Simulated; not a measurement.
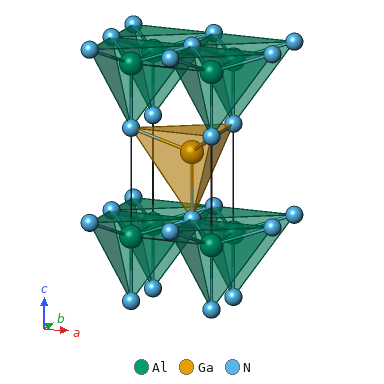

System: AlGaN₂, space group P3m1 (No. 156). The picture shows the conventional cell.

Input file:
```
crystal:
  lattice:
    - [3.0997922916, 0.0, 0.0]
    - [-1.5498961458, 2.684498871, 0.0]
    - [0.0, 0.0, 5.018698366]
  atoms:
    - { symbol: Al, position: [0.0, 0.0, 0.9997788351] }
    - { symbol: Ga, position: [0.6666666667, 0.3333333333, 0.4969766343] }
    - { symbol: "N", position: [0.6666666667, 0.3333333333, 0.1114302458] }
    - { symbol: "N", position: [0.0, 0.0, 0.6282142947] }
basis:
  ecutwfc: 420
kpoints:
  mp_grid: { grid: [12, 12, 6] }
hamiltonian:
  xc: pbe
scf:
  occupations: { method: fixed }
output:
  eigenvalues: true
phonons:
  method: dfpt
  dielectric: true
  rigid_motions: translations
  eigenvectors: true
```

Run as:
```bash
dft run input.yaml --threads 1 --pin off --max-ram 3072MiB --backend cpu --events-out ev --progress --plain --runs-dir out
```

Calculation: infrared-active and silent optical phonons at the zone centre of an insulator with atoms at rest in the given cell, intensity summed over the level, zero macroscopic field, imaginary frequencies are negative; PAW. Level: PBE, no spin polarisation.

wave cutoff 420 eV; k mesh 12×12×6; occupations fixed; pressure 15 GPa.

What does the calculation give for the infrared spectrum of the zone-centre phonons?

The strongest infrared line is at 687.8 cm⁻¹, followed by 630.0 (96 % of it), 606.4 (92 % of it) and 437.9 (7 % of it).

```tsv
frequency (cm⁻¹)	degeneracy	infrared ((D/Å)²/amu)
177.9	2	0.025
437.9	1	2.04
606.4	2	28
630.0	1	29.1
687.8	2	30.3
748.0	1	1.9
```

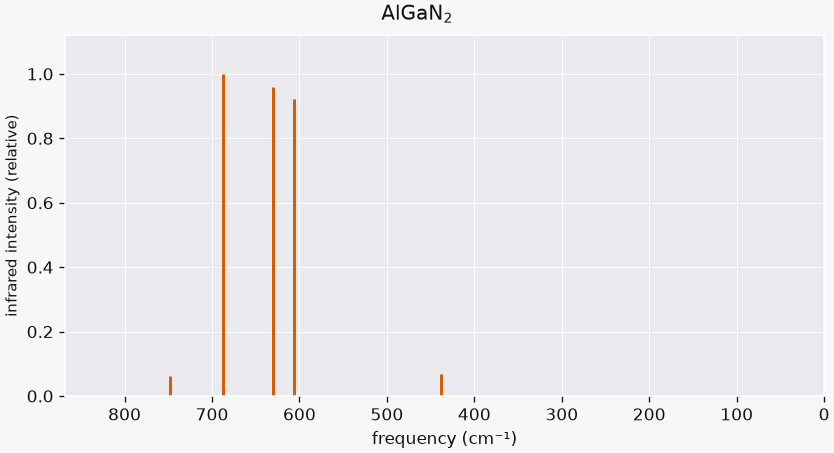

The spectrum is scaled to its strongest line. These are zero-field (TO) frequencies; inactive modes don't show.

The PBE phonon run behind this needed 5.2 min of wall time on one thread of Intel Xeon Platinum 8259CL (Skylake/Cascade Lake), with a peak memory of 1.5 GiB. The host was shared, so the time is rough. The program was a development build.
